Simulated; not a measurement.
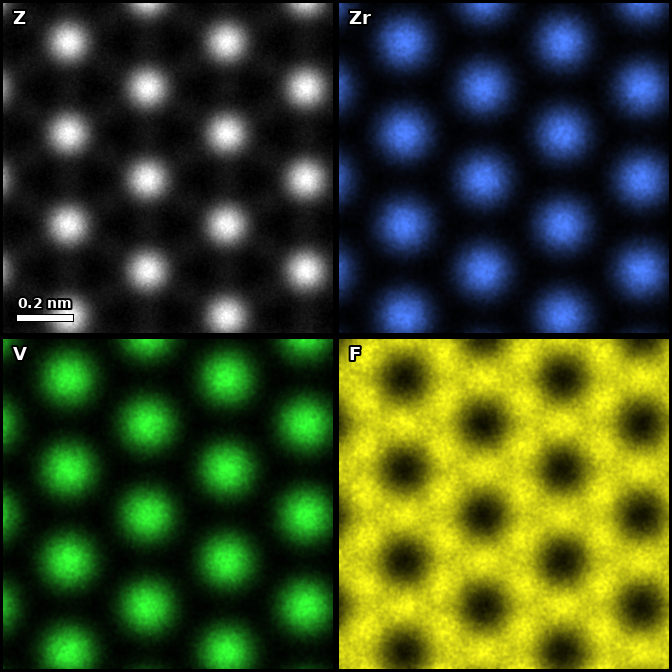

A crystal along [111]. Panel Z: The image is simulated as a sum over atoms of Z^1.7, blurred by a 1.18 Å probe (no channelling). Shot noise was added. The other panels are simulated element maps (the number of atoms of one element along the beam, blurred by 1.5 Å, with counting noise; each on its own scale, no channelling).

> Describe the distribution of the elements over the columns.

The projected cell (3.32 × 3.32 Å, 120°) holds 4 columns: 3 of F and 1 of Zr + V. Columns shared by several elements: Zr + V. The brightest columns of the Z-contrast image hold Zr + V.

The crystal is ZrVF₆ (Fm-3m, No. 225). Atomic positions: the geometry relaxed (final pressure about -1 GPa) with DFT, PAW plane waves, pbe.

The run behind this (8 atoms in its input) took 45 s on 2 threads of AMD EPYC 7R43 (Zen 3), with a peak memory of 0.57 GiB. The host was shared, and the program was a development build.
